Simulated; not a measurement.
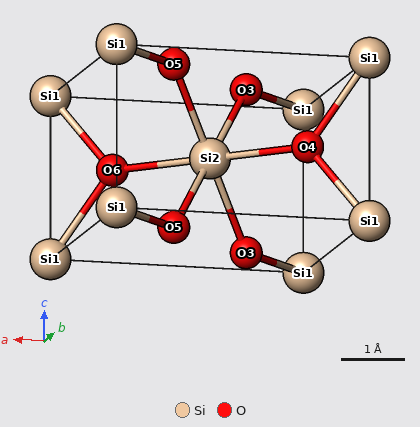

*The input geometry (ball-and-stick view of the cell of the calculation, seen at an oblique angle; atoms are numbered from 1 in the order of the input).*

Near neighbours in the crystal (not all of them lie inside the picture): Si has 6 O at 1.76 to 1.81 Å; O has 3 Si at 1.76 to 1.81 Å.

**SiO2: single-point calculation**

System: SiO2 (6 atoms in the cell).
Method: DFT, HSE06, plane waves, PAW, no spin polarisation (unnamed code).

The structure derives from an entry of the Crystallography Open Database. The geometry comes from this level: r2SCAN. Figures and captions count atoms from 1; the log counts them from 0 in places.

**Input**
```yaml
crystal:
  lattice:
    - [4.1851894793, 0.0, 0.0]
    - [0.0, 4.1851894793, 0.0]
    - [0.0, 0.0, 2.6688395656]
  atoms:
    - { symbol: Si, position: [0.0, 0.0, 0.0] }
    - { symbol: Si, position: [0.5, 0.5, 0.5] }
    - { symbol: O, position: [0.3061010396, 0.3061010396, 0.0] }
    - { symbol: O, position: [0.1938989604, 0.8061010396, 0.5] }
    - { symbol: O, position: [0.6938989604, 0.6938989604, 0.0] }
    - { symbol: O, position: [0.8061010396, 0.1938989604, 0.5] }
kpoints:
  mp_grid: { grid: [4, 4, 4] }
  band_path:
    path:
      - [0.0, 0.0, 0.0]
      - [0.0, 0.5, 0.0]
      - [0.5, 0.5, 0.0]
      - [0.0, 0.0, 0.5]
      - [0.0, 0.5, 0.5]
      - [0.5, 0.5, 0.5]
    npoints: 1
hamiltonian:
  xc: hse06
scf:
  occupations: { method: fixed }
  n_extra_bands: 5
output:
  forces: true
  stress: true
  eigenvalues: true
  write_density: true
  write_potential: true
  elf: true
  volumetric_format: npy
```

Launched with:
```bash
dft run input.yaml --threads 4 --pin off --max-ram 5529MiB --backend cpu --events-out ev --progress --plain --runs-dir out
```

**What the program printed**
```
Warning: output.stress: scf.convergence.dr2_threshold = 1e-7 eV (the SCF's general default) is looser than the 6e-10 eV advised for a printed stress (1e-10 eV for each atom of the cell: 6). What an SCF threshold leaves in a stress goes as its square root, and in the free energy as the threshold itself, and one threshold admits the most on a small cell: of the crystals measured, under no hybrid functional and no lock of the moments, on runs that ended without the residual-converged pass, on stresses that held no estimate of that error, the worst erred by over 100 MPa in a component at 1e-7 eV an atom and by under 5 at 1e-10. Set scf.convergence.dr2_threshold to 6e-10 eV or tighter. The threshold is an SCF's pass mark: one that does not reach it within its budget of iterations ends unconverged, or closes short of it on a stop that the run arms, and scf.convergence.dr2_threshold's page says what that costs each kind of run
Warning: output.stress: scf.exx.energy_threshold = 1e-6 eV is looser than the 6e-8 eV advised for a stress under a hybrid functional (1e-8 eV for each atom of the cell: 6). Every SCF of the exchange loop can meet its threshold on dr2 while the loop round them stops early: no threshold on dr2 bounds what that leaves in the stress. Set scf.exx.energy_threshold to 6e-8 eV or tighter. The threshold is the loop's pass mark: a loop that does not reach it within its budget of cycles ends unconverged, and scf.exx.energy_threshold's page has the law
scf.n_extra_bands = 5 over 16 filled bands (N_el = 32.0): the run solves 21 bands
exact exchange: scf.exx.singularity resolves to wigner_seitz, which cuts the screened interaction at the faces of the exchange supercell's Wigner-Seitz cell, so that each pair interacts once, at the shortest of its separations (the periodic images that this leaves out come, for a point-like exchange hole, to about 0.001 eV on a filled level). The cut falls within the interaction's reach, and what an exchange supercell this small leaves in the energy, the band gaps and, where it is computed, the pressure is not bounded here. The exchange supercell (the smallest cell that an SCF of this deck is solved on times the 4×4×4 mesh of the exchange sum) has its nearest image at L = 10.68 Å, 2.22 times the interaction's range 1/ω = 4.81 Å. A denser mesh of the exchange sum (kpoints.mp_grid; where a k-mesh is refused, the cell repeated along its short axes), shrinks what is left. The k-mesh (kpoints.mp_grid) can leave an error of its own, as it does under a semilocal functional: two runs of this structure under PBE, one on that k-mesh and one on a denser one or on the cell repeated (per cell), show about how large it is in the energy; in a metal the hybrid's can be larger than they show. Converge the k-mesh under the hybrid itself. See scf.exx.q_mesh
Engine: dft, x86_64-unknown-linux-gnu
Pseudopotentials: kind: paw
Pseudopotential: Si, paw, valence charge 4, recommended cutoff 420 eV (normal), Si.paw
Pseudopotential: O, paw, valence charge 6, recommended cutoff 420 eV (normal), O.paw
Functional definition: HSE06
  parameter a = 0.25
  parameter omega = 0.11/bohr
  exchange = pbe_x - a*pbe_x_sr(omega) + a*exact_x_sr(omega)
  correlation = pbe_c
davidson cushion auto → on  (no smearing: the cushion is to keep the highest requested band from converging to the state above it; pin scf.eigensolver.cushion to override)
Crystal: 6 atoms, lattice volume = 46.747 Å³
Basis set: ecut = 420 eV, 913 PW (Γ), exchange–correlation on 60×60×36 points (8 copies of the dense FFT grid, shifted against one another)
Bands: 21, of which v1, the nominal top of the filled ones, is band 16 counted from 1 (15 counted from 0)
Symmetry: 16 space group operations
Space group: P42/mnm (ITA 136), of the structure as read, at distance tolerance 3.6e-5 Å
k-points: 18 of 64
Non-local potential: Si, projectors of the file, l = 0: 2, l = 1: 2, l = 2: 2
Non-local potential: O, projectors of the file, l = 0: 2, l = 1: 2, l = 2: 1
PAW form: soft (Blöchl's): semilocal exchange-correlation on the pseudo side does not see the compensation charge
PAW frozen core: Si, regenerated for the run's functional, and the local potential with it (the file was generated under x = pbe(κ = 0.804, μ = 0.2195149727645171), c = pbe(β = 0.06672455060314922))
PAW frozen core: O, regenerated for the run's functional, and the local potential with it (the file was generated under x = pbe(κ = 0.804, μ = 0.2195149727645171), c = pbe(β = 0.06672455060314922))
PAW one-centre angular grid: Si, 110 points (default); XC on 64 Gauss nodes
PAW one-centre angular grid: O, 110 points (default); XC on 96 Gauss nodes
Initial density: superposition of atomic densities (neutral atoms: chi_scale 0, normalization atom), corrected by the library's trained network
Initial wavefunctions: pseudopotential atomic-orbital guess
Functional: x = pbe(κ = 0.804, μ = 0.2195149727645171), c = pbe(β = 0.06672455060314922), warm-up for x = pbe(κ = 0.804, μ = 0.2195149727645171) + 0.25 (exact − pbe) at short range (hse, ω = 0.20786987370883472 Å⁻¹), c = pbe(β = 0.06672455060314922); HSE06 as pw.x's `hse` composes it (authors' and Libxc's form: `xc: wpbeh`)
SCF iter   1: F=—  HF=-3546.970851 eV  |F-HF|=—  |Δ(HF+E_count)|=         —  Δρ=3.41e-3  dr2=2.17e-3  ethr=1.77e-3  ⟨swp⟩=2.4  Hψ=2833  notcnv=0
preconditioner: auto → none  [insulator: Δε(μ)=5.577 eV  Ē_g=18.375 eV  n_scr=10 (ndim 8)  ℏωp=30.7 eV  f_vac=0.000]
SCF iter   2: F=-3546.970972 eV  HF=-3546.970899 eV  |F-HF|=7.30e-5  |Δ(HF+E_count)|=   4.76e-5  Δρ=1.50e-3  dr2=2.96e-4  ethr=6.79e-6  ⟨swp⟩=4.4  Hψ=1155  notcnv=0  defer=1
SCF 1 stopped early in 2 iterations: F = -3546.970972 eV  dr2 = 2.96e-4
  greatest PAW one-centre occupation: 0.860 electrons in one spin orbital (limit 2), on the O atom at site 4 (counted from 0), in its partial waves of l = 0
Initial density: handed on by an earlier stage of this run
Initial wavefunctions: those handed on with the density
Functional: x = pbe(κ = 0.804, μ = 0.2195149727645171) + 0.25 (exact − pbe) at short range (hse, ω = 0.20786987370883472 Å⁻¹), c = pbe(β = 0.06672455060314922); HSE06 as pw.x's `hse` composes it (authors' and Libxc's form: `xc: wpbeh`)
Exchange kernel: α = 0.2500, screened, ω = 0.2079 Å⁻¹, Wigner–Seitz truncation, v(0) = 1001.7421 eV·Å³, q-mesh 4×4×4, nearest image of the exchange supercell L = 10.68 Å, pair-density grid 30×30×18, without the augmentation charges, whose exchange is taken in its separable form by FFT convolution over the k-point mesh (the finest that the files' search goes to), smooth part of the exact exchange by density-matrix convolution
Frozen-core exchange: fock
SCF iter   1: F=—  HF=-3547.821877 eV  |F-HF|=—  |Δ(HF+E_count)|=         —  Δρ=9.20e-3  dr2=2.19e-2  ethr=9.26e-6  ⟨swp⟩=6.9  Hψ=1836  notcnv=0
preconditioner: auto → none  [insulator: Δε(μ)=7.679 eV  Ē_g=21.079 eV  n_scr=10 (ndim 8)  ℏωp=30.7 eV  f_vac=0.000]
SCF iter   2: F=—  HF=-3547.813273 eV  |F-HF|=—  |Δ(HF+E_count)|=   8.60e-3  Δρ=4.48e-3  dr2=3.98e-3  ethr=9.26e-6  ⟨swp⟩=3.9  Hψ=1178  notcnv=0
SCF iter   3: F=—  HF=-3547.822178 eV  |F-HF|=—  |Δ(HF+E_count)|=   8.91e-3  Δρ=1.56e-3  dr2=1.06e-3  ethr=9.26e-6  ⟨swp⟩=3.5  Hψ=1003  notcnv=0
iter 4 solved again at ethr=2.55e-7 eV; its pass at ethr=3.20e-6 eV (dr2=8.15e-5 eV) is discarded
SCF iter   4: F=—  HF=-3547.821860 eV  |F-HF|=—  |Δ(HF+E_count)|=   3.18e-4  Δρ=5.09e-4  dr2=1.17e-4  ethr=2.55e-7  ⟨swp⟩=2.0  Hψ=1980  notcnv=0
SCF iter   5: F=—  HF=-3547.821829 eV  |F-HF|=—  |Δ(HF+E_count)|=   3.10e-5  Δρ=8.82e-5  dr2=9.44e-6  ethr=2.55e-7  ⟨swp⟩=3.0  Hψ=976  notcnv=0
SCF iter   6: F=—  HF=-3547.821928 eV  |F-HF|=—  |Δ(HF+E_count)|=   9.91e-5  Δρ=1.41e-4  dr2=6.88e-6  ethr=4.75e-9  ⟨swp⟩=5.2  Hψ=1531  notcnv=0  defer=1
SCF iter   7: F=-3547.821921 eV  HF=-3547.821926 eV  |F-HF|=5.11e-6  |Δ(HF+E_count)|=   2.26e-6  Δρ=1.24e-5  dr2=1.30e-7  ethr=4.75e-9  ⟨swp⟩=3.9  Hψ=1241  notcnv=0
SCF 2 stopped early in 7 iterations: F = -3547.821921 eV  dr2 = 1.30e-7
  Residual-converged pass: ⟨swp⟩=3.2  Hψ=971  notcnv=0  max |occ|·‖R‖ = 6.2e-6 eV (tolerance 6.7e-6 eV)  dr2=1.28e-7  dr2_onsite=2.14e-9  max |Δocc| = 0.0e0
  greatest PAW one-centre occupation: 0.864 electrons in one spin orbital (limit 2), on the O atom at site 5 (counted from 0), in its partial waves of l = 0
hybrid outer 1: dexx = +1.116e-2 eV, tail = 1.36e-5 eV
Exchange kernel: α = 0.2500, screened, ω = 0.2079 Å⁻¹, Wigner–Seitz truncation, v(0) = 1001.7421 eV·Å³, q-mesh 4×4×4, nearest image of the exchange supercell L = 10.68 Å, pair-density grid 30×30×18, without the augmentation charges, whose exchange is taken in its separable form by FFT convolution over the k-point mesh (the finest that the files' search goes to), smooth part of the exact exchange by density-matrix convolution
Frozen-core exchange: fock
SCF iter   1: F=—  HF=-3547.821930 eV  |F-HF|=—  |Δ(HF+E_count)|=         —  Δρ=3.22e-5  dr2=1.81e-7  ethr=2.13e-7  ⟨swp⟩=3.4  Hψ=984  notcnv=0
preconditioner: auto → none  [insulator: Δε(μ)=7.661 eV  Ē_g=21.060 eV  n_scr=10 (ndim 8)  ℏωp=30.7 eV  f_vac=0.000]
SCF iter   2: F=—  HF=-3547.821930 eV  |F-HF|=—  |Δ(HF+E_count)|=   3.00e-7  Δρ=2.22e-5  dr2=1.07e-7  ethr=5.12e-10  ⟨swp⟩=5.1  Hψ=1479  notcnv=0  defer=2
SCF iter   3: F=—  HF=-3547.821930 eV  |F-HF|=—  |Δ(HF+E_count)|=   9.97e-9  Δρ=6.58e-6  dr2=4.93e-9  ethr=3.24e-10  ⟨swp⟩=3.1  Hψ=908  notcnv=0
SCF iter   4: F=-3547.821930 eV  HF=-3547.821930 eV  |F-HF|=4.18e-11  |Δ(HF+E_count)|=   4.90e-9  Δρ=4.31e-7  dr2=5.19e-10  ethr=1.40e-11  ⟨swp⟩=4.0  Hψ=1164  notcnv=0
SCF 3 converged in 4 iterations: F = -3547.821930 eV  dr2 = 5.19e-10
  Residual-converged pass: ⟨swp⟩=3.0  Hψ=930  notcnv=0  max |occ|·‖R‖ = 7.7e-7 eV (tolerance 7.7e-7 eV)  dr2=5.24e-10  dr2_onsite=3.73e-12  max |Δocc| = 0.0e0
```

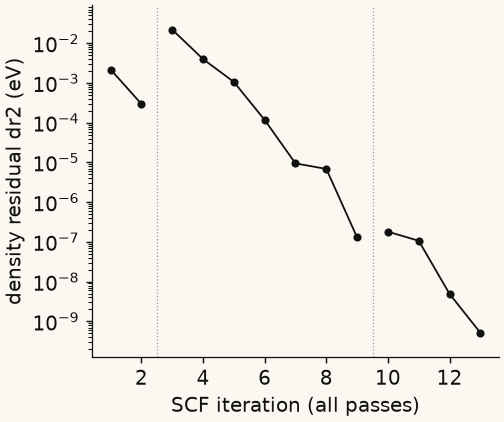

*Convergence of the self-consistent field: density residual dr2 against the SCF iteration. The run starts with a semilocal functional; after that each stretch between dotted lines is one SCF of the hybrid functional between two exact rebuilds of the exchange operator by the outer loop. Early passes are stopped at a loose threshold.*

The passes take 2, 7 and 4 iterations.

```
hybrid outer 2: dexx = +1.641e-7 eV, tail = 4.22e-9 eV, Δε = 1.61e-3 eV (about 3.08e-5 eV left of the loop's levels), ΔF = 1.09e-3 eV/Å (tail 1.89e-4)
NSCF: frozen V_eff on 6 k-points
hybrid SCF converged: 2 outer / 11 inner (+2 warm-up), last move |dexx| = 1.64e-7 eV, tail = 4.22e-9 eV
Stability not checked: this state was not tested for a lower state beside it, because the functional holds exact exchange (a hybrid, or Hartree-Fock), whose exchange loop this test does not read (fock_operator; see scf.lower_state_search)
Free energy (F): -3547.821930 eV
Frozen-core exchange: fock
Harris-Foulkes:  -3547.821930 eV  (|F-HF|=4.18e-11)
Internal energy: -3547.821930 eV  (E = F + TS)
E sigma→0 (E₀):  -3547.821930 eV
Fermi energy:    9.148324 eV
--- Per-component energies (eV) ---
  E_band       = 5.640123
  E_kinetic    = 818.871688
  E_local      = -1220.112596  (includes V_loc(G=0)·N_el)
  E_nonlocal   = 230.304420
  E_hartree    = 435.278762
  E_xc         = -331.570839
  E_vxc        = -383.092735  (∫ρ·V_xc dr)
  E_exx        = -92.760106  (= α·E_x^exact, valence–valence)
  E_paw        = -1650.634326  (= ΣΔE_a)
  E_vpaw       = -125.377853  (= ΣTr[D̂ρ^β])
  E_aug_tail   = 0.010073  (compensation charges beyond the density's cutoff)
  E_ewald      = -1736.984135
  E_core_change = -0.224872  (= ΣΔE_core)
  E_smearing   = -0.000000  (= −TS)
  E_closure    = -0.000001  (closes the sum)
  Σ components = -3547.821930   (vs F -3547.821930, Δ=9.09e-13)
--- Forces (eV/Å), atoms counted from 1 ---
  atom   1  Si     0.00000000     0.00000000     0.00000000
  atom   2  Si     0.00000000     0.00000000     0.00000000
  atom   3  O      0.04325000     0.04325000     0.00000000
  atom   4  O     -0.04325000     0.04325000     0.00000000
  atom   5  O     -0.04325000    -0.04325000    -0.00000000
  atom   6  O      0.04325000    -0.04325000    -0.00000000
  max |Σ_I F_I| component: 4.73e-30 eV/Å
--- Stress (GPa, compression-positive) ---
       -1.745225       0.000000       0.000000
        0.000000      -1.745225       0.000000
        0.000000       0.000000      -2.194132
  P = ⅓ Tr σ = -1.8949 GPa (-18.949 kbar)
--- Band table (eV; the first three rows and the last of 18) ---
  k-point 0: bands = ["-15.0107", "-11.2349", "-11.2349", "-10.9580", "-2.2192", "2.4929", "2.4929", "2.5534", "3.6544", "4.0161", "6.0782", "6.0782", "6.7318", "8.3236", "8.3236", "9.1483", "16.8093", "17.8820", "19.7590", "19.7590", "22.3235"]
  k-point 1: bands = ["-14.1651", "-10.9896", "-10.8417", "-10.8417", "-1.9187", "2.1773", "2.5167", "3.2145", "3.2145", "3.5012", "3.8615", "3.8615", "4.7304", "7.6367", "7.6367", "8.3137", "18.8175", "21.3267", "21.4338", "22.7191", "22.7191"]
  k-point 2: bands = ["-12.1938", "-12.1938", "-10.3905", "-10.3905", "-0.7248", "-0.7248", "2.0366", "2.0366", "2.6998", "2.6998", "4.5305", "4.5305", "5.9205", "5.9205", "6.3189", "6.3189", "20.5162", "20.5162", "24.0956", "24.0956", "24.3036"]
  k-point 17: bands = ["-11.8456", "-11.8456", "-10.6277", "-10.6277", "-2.0677", "-2.0677", "0.6407", "0.6407", "4.5798", "4.5798", "4.6741", "4.6741", "7.3442", "7.3442", "7.4895", "7.4895", "18.4547", "18.4547", "22.3156", "22.3156", "23.0229"]
```

**File bands.tsv**
```
# k_distance	band_0	band_1	band_2	band_3	band_4	band_5	band_6	band_7	band_8	band_9	band_10	band_11	band_12	band_13	band_14	band_15	band_16	band_17	band_18	band_19	band_20
# fermi_ev = 9.148324
# lock_threshold_ev = 1e-6
# [0, 0, 0] at k_distance = 0.000000
# [0, 0.5, 0] at k_distance = 0.750645
# [0.5, 0.5, 0] at k_distance = 1.501291
# [0, 0, 0.5] at k_distance = 3.086406
# [0, 0.5, 0.5] at k_distance = 3.837051
# [0.5, 0.5, 0.5] at k_distance = 4.587696
# levels_relative_to = fermi_ev
# free_energy_ev = -3547.821930
# largest_residual_norms_ev = 1.981e-4 2.042e-4 1.919e-4 2.281e-4 7.287e-4 7.292e-4 8.956e-4 1.142e-3 8.235e-4 7.436e-4 8.305e-4 8.360e-4 1.151e-3 1.156e-3 1.097e-3 1.101e-3 1.367e-3 1.371e-3 1.534e-3 1.538e-3 1.509e-3
0.000000	-24.159014	-20.383218	-20.383218	-20.106311	-11.367513	-6.655387	-6.655387	-6.594936	-5.493896	-5.132269	-3.070137	-3.070137	-2.416511	-0.824680	-0.824680	0.000000	7.660960	8.733636	10.610633	10.610633	13.175220
0.750645	-22.857411	-22.857411	-19.845732	-19.845732	-9.696906	-9.696906	-4.631721	-4.631721	-4.520788	-4.520788	-4.008605	-4.008605	-2.595612	-2.595612	-1.082839	-1.082839	9.891634	9.891634	11.212979	11.212979	13.244838
1.501291	-22.312547	-22.312547	-20.754801	-20.754801	-8.130135	-8.130135	-6.089639	-6.089639	-4.044069	-4.044069	-3.205739	-3.205739	-2.699532	-2.699532	-2.417842	-2.417842	9.575647	9.575647	12.273829	12.273829	15.539883
3.086406	-21.342086	-21.342086	-19.538814	-19.538814	-9.873093	-9.873093	-7.111761	-7.111761	-6.448502	-6.448502	-4.617779	-4.617779	-3.227864	-3.227864	-2.829423	-2.829423	11.367912	11.367912	14.947324	14.947324	15.155227
3.837051	-21.070531	-21.070531	-19.831542	-19.831542	-9.756805	-9.756805	-8.394327	-8.394327	-6.719398	-6.719398	-4.046636	-4.046636	-2.271081	-2.271081	-1.849496	-1.849496	10.981975	10.981975	12.046220	12.046220	14.404308
4.587696	-20.993946	-20.993946	-19.776014	-19.776014	-11.215988	-11.215988	-8.507608	-8.507608	-4.568558	-4.568558	-4.474224	-4.474224	-1.804137	-1.804137	-1.658783	-1.658783	9.306333	9.306333	13.167320	13.167320	13.874544
```

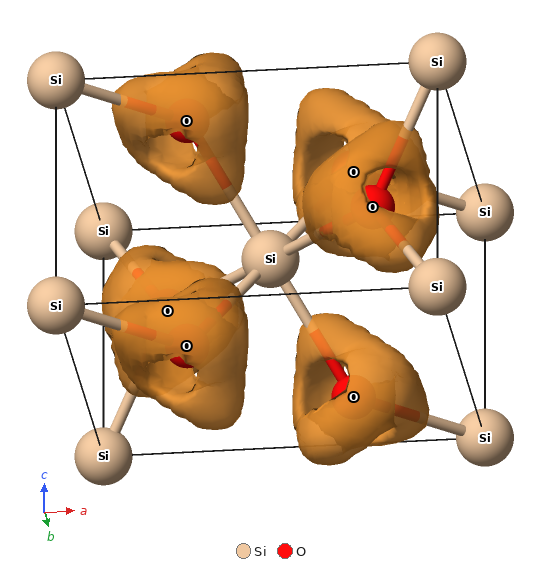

*Isosurface of the ELF at 0.8 (orange), seen at an oblique angle. Core shells and regions of very low density are left out. Sticks mark near contacts. The outline is the cell set on symmetry axes.*

Profiles from the grid: Si–O (1.76 Å): the ELF peaks at about 0.85 between the atoms, which marks a polar covalent bond. The plotted fields are those of the smooth pseudo-waves, so they aren't physical inside the PAW spheres.

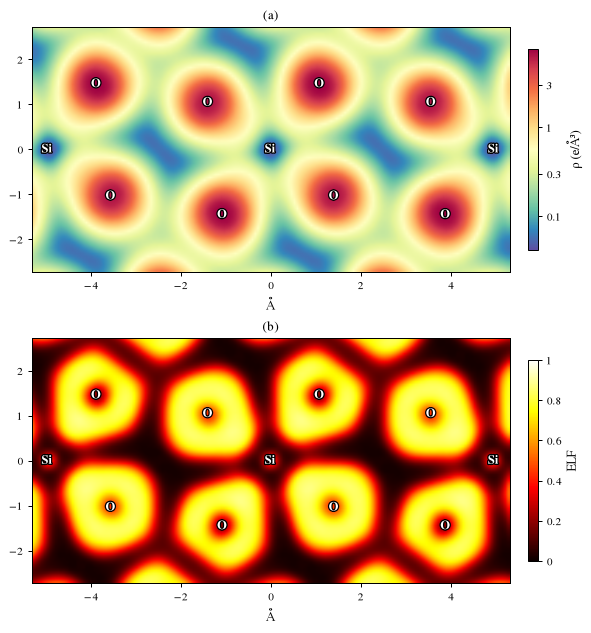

*(a) valence pseudo-density; (b) ELF on the (111) plane of the conventional cell.*

The section cuts through Si and O sites. Si–O (1.76 Å): ρ at the midpoint is about 0.97 e/Å³; the ELF peaks at about 0.85 between the atoms, which marks a polar covalent bond. Si–O (1.81 Å): ρ is about 0.84 e/Å³ halfway; the ELF peaks at about 0.90 between the atoms, which marks a shared but strongly polarised pair. Away from the nuclei the density in this plane falls to 0.06 e/Å³ at its lowest.

**Results in brief**

| quantity | value |
| --- | --- |
| outcome | converged |
| space group (tolerance 0.01 Å) | P4₂/mnm (136) |
| electrons treated | 32 |
| free energy | −3547.8219 eV |
| Fermi energy | 9.148 eV |
| gap on the k-point mesh | 7.66 eV |
| pressure | −1.89 GPa |
| largest force (length of the vector) | 0.061 eV/Å |
| hardware | 4 threads of Intel Xeon @ 2.50GHz (Skylake/Cascade Lake), 96 GiB of memory available, shared host |
| wall time | 20 s (CPU time 68 s) |
| peak memory | 0.84 GiB |

Warnings of the run: the exchange loop's threshold is looser than advised for the stress; the SCF threshold is looser than advised for the printed stress.
